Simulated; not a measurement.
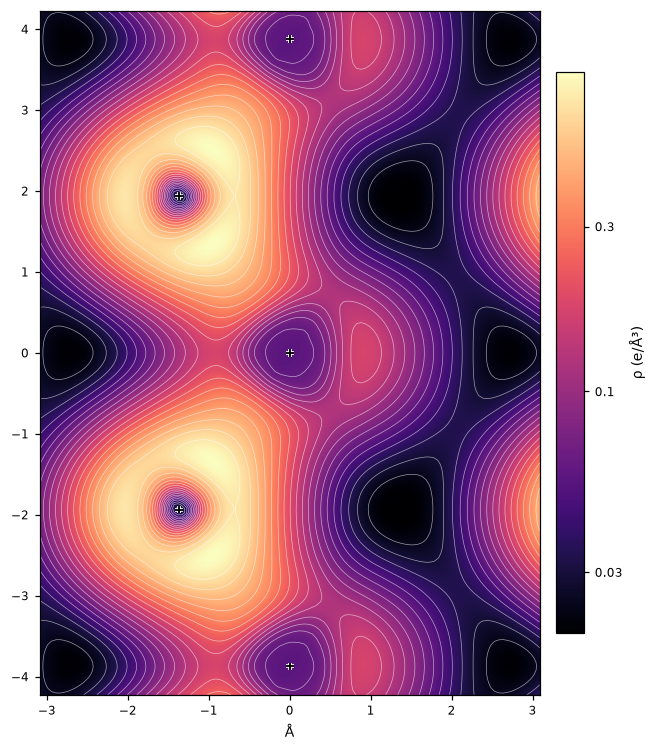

The valence charge density (pseudo) on a plane through atoms (crosses mark nuclei in the plane).

Computed with DFT r2SCAN, scalar-relativistic, plane waves, PAW.

Candidates:
A. Al₃P₃HC (slab), a = 3.87 Å, b = 3.87 Å, c = 27.22 Å, α = 90.00°, β = 90.00°, γ = 120.00°. Relaxed with some atoms or directions held in place (force components of up to 0.8 eV/Å remain); the program warned that a starting moment wasn't kept; spin-polarised.
B. AlP, a = 5.48 Å, b = 5.48 Å, c = 5.48 Å, α = 90.00°, β = 90.00°, γ = 90.00°. Space group F-43m.

Which candidate gave the map?

Candidate B: AlP on the (110) plane of the conventional cell, which holds Al and P. Al–P (2.37 Å): the density is about 0.53 e/Å³ at the midpoint.

Cost: of two timed runs behind this, the shorter took 7.1 s of wall time and the longer 17 min, on 2 threads of Arm Neoverse V2 or Intel Xeon Platinum 8259CL (Skylake/Cascade Lake). Shared hosts; development build.
